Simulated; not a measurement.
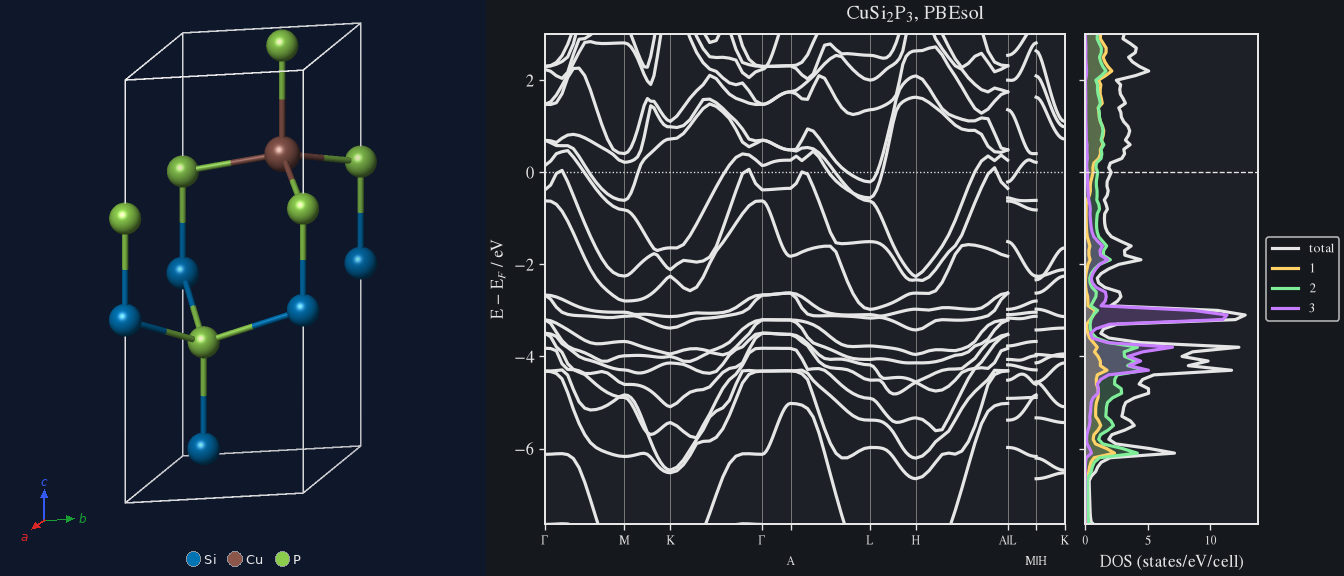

Band structure and density of states, beside the structure. Energies are counted from the Fermi level. The partial curves are projected on Löwdin-orthogonalised atomic shells.

The material is CuSi2P3, space group P3m1, 6 atoms in the cell.

Computed with an electronic-structure code: DFT PBEsol, scalar-relativistic, plane waves, PAW, no spin polarisation, 12×12×4 k mesh, Gaussian smearing of 0.1 eV.

**Assign each number in the legend. The candidates: Cu, P, Si.**

1 is Si; 2 is P; 3 is Cu.

**Metal, semiconductor or insulator?**

A metal: bands cross the Fermi level along this path.

The PBEsol single point behind this (6 atoms in its input) took 2.7 min of wall time on one thread of Arm Neoverse V2. The host was shared with other jobs. The program was a development build.
